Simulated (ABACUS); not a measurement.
## Energy of MoS₂ along an even scaling of the cell

System: MoS₂ (R3m, 3 atoms in the cell).
Method: Kohn-Sham DFT of a periodic cell, PBEsol, PseudoDojo NC SR 0.4.1 PBEsol standard, no spin polarisation (ABACUS 3.10.1).

The 7 runs differ only in the geometry, by an even scaling of the cell at fixed fractional positions. The structure derives from an entry of the Crystallography Open Database.

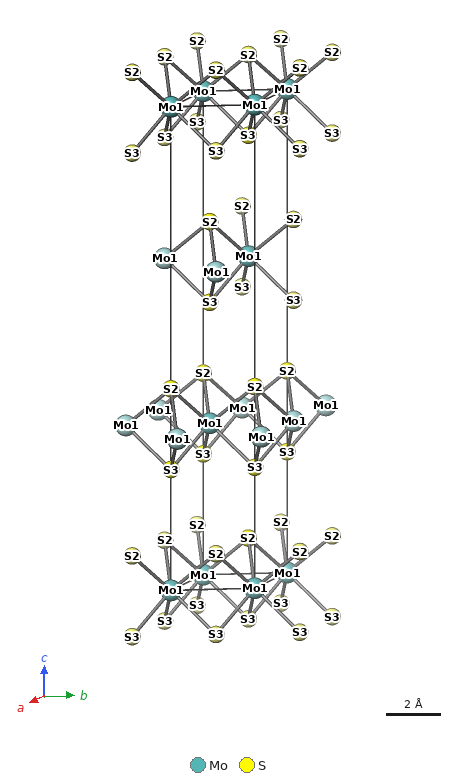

Figure 1. The structure of run 4 (ball-and-stick view of the cell 3 times as large as that of the calculation, set on its symmetry axes, seen slightly off an axis; neighbours outside the cell are drawn fainter; atoms are numbered from 1 in the order of the input). An atom can appear more than once, as a periodic image.

### The input of run 4
```
INPUT_PARAMETERS
suffix              MoS2
calculation         scf
basis_type          pw
pseudo_dir          ./
symmetry            1
dft_functional      pbesol
ecutwfc             81
pseudo_rcut         7
nspin               1
nbands              17
ks_solver           dav
smearing_method     fd
smearing_sigma      0.00367493
scf_thr             1e-08
scf_nmax            100
mixing_type         broyden
mixing_beta         0.7
cal_force           1
cal_stress          1
kpar                4
```

### File STRU of run 4
```
ATOMIC_SPECIES
Mo 95.9500 Mo.upf
S 32.0600 S.upf

LATTICE_CONSTANT
1.8897261246

LATTICE_VECTORS
1.5800000000 0.9122134253 6.1500000000
-1.5800000000 0.9122134253 6.1500000000
0.0000000000 -1.8244268506 6.1500000000

ATOMIC_POSITIONS
Direct

Mo
0.0
1
0.0000000000 0.0000000000 0.0000000000 1 1 1

S
0.0
2
0.4170000000 0.4170000000 0.4170000000 1 1 1
0.2500000000 0.2500000000 0.2500000000 1 1 1
```

### File KPT of run 4
```
K_POINTS
0
Gamma
10 10 10 0 0 0
```

Command:
```bash
OMP_NUM_THREADS=1 mpirun -np 4 abacus > log
```

Run 5 differs from it as follows:
```diff
-1.5800000000 0.9122134253 6.1500000000
--1.5800000000 0.9122134253 6.1500000000
-0.0000000000 -1.8244268506 6.1500000000
+1.5904638811 0.9182547499 6.1907296638
+-1.5904638811 0.9182547499 6.1907296638
+0.0000000000 -1.8365094997 6.1907296638
```

### Results, with one run withheld

| run | volume per atom (Å³) | free energy per atom, from the lowest run given (meV) | pressure (GPa) | gap on the mesh (eV) |
| --- | --- | --- | --- | --- |
| 1 | 16.664 | 37.58 | 11.49 | 0.85 |
| 2 | 17.019 | 16.75 | 7.40 | 0.87 |
| 3 | 17.373 | 4.51 | 3.72 | 0.89 |
| 4 | 17.728 | 0.00 | 0.41 | 0.91 |
| 5 | 18.083 | ? | ? | ? |
| 6 | 18.437 | 11.07 | −5.22 | 0.94 |
| 7 | 18.792 | 25.31 | −7.61 | 0.95 |

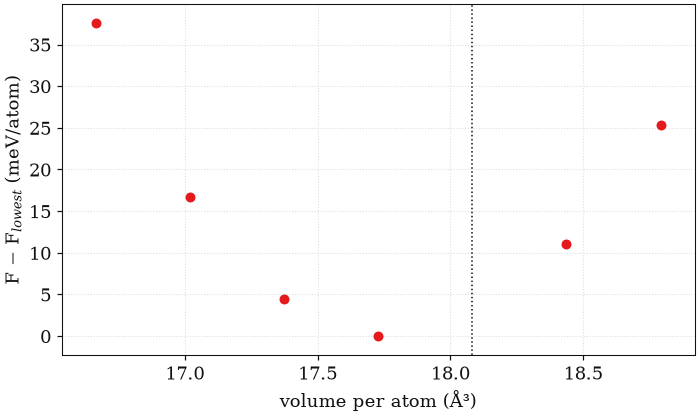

Figure 2. Free energy per atom of the runs given; the dotted line marks run 5.

Fit the runs given and predict run 5.

A cubic polynomial in V^(−2/3) (the Birch–Murnaghan form), fitted to the 6 runs given, misses them by at most 0.02 meV per atom. With x = V^(−2/3) − 0.14756 Å⁻², it reads F = 0.43219 + 1326.6 x + 8.9756e+05 x² + 1.1727e+06 x³ (meV per atom). At run 5 it gives 2.43 meV per atom, and the run itself gives 2.42. The slope of the fit gives a pressure −dF/dV of −2.55 GPa there, and the run prints −2.56 GPa. The fit has its minimum at 17.776 Å³ per atom, where V d²F/dV² gives 155 GPa. Cell shape and fractional positions are held, so this is the stiffness under even scaling; the relaxed bulk modulus wasn't computed and can be far lower in a crystal of layers, chains or molecules like this one. The gap on the mesh goes, without turning, from 0.85 eV in run 1 to 0.95 eV in run 7; run 5 has 0.93 eV. These are gaps of this functional on this mesh, which can miss the band edges; they aren't the measured gap.

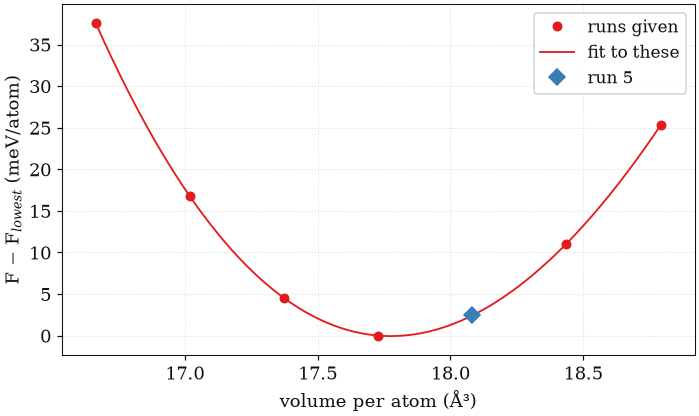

Figure 3. The fit and the withheld run.

### Some lines of the output (run 5)
```
[...]
 E_Fermi        0.7200098837         9.7962370350
 E_Fermi        0.8385554969         11.4091328468
 E_Fermi        0.8237395095         11.2075509971
 E_Fermi        0.8194786569         11.1495791226
 E_Fermi        0.8208750004         11.1685773507
 E_Fermi        0.8211254792         11.1719852901
 E_Fermi        0.8211524836         11.1723527040
 E_Fermi        0.8211433529         11.1722284737
 E_KS(sigma->0) -184.8327935380      -2514.7791693740
 E_Fermi        0.8211334119         11.1720932199
 final etot is -2514.77917 eV
 EFERMI = 11.17209322 eV
 TOTAL-PRESSURE: -25.567883 KBAR
 !FINAL_ETOT_IS -2514.7791700194375153 eV
```

Time and hardware: 7 timed runs behind this (PBEsol equation of state; inputs of 3 atoms) took 93 s to 1.7 min of wall time each (median 95 s), on 4 MPI ranks of Intel Xeon 6975P-C (Granite Rapids). The hosts were shared, so the times are rough.
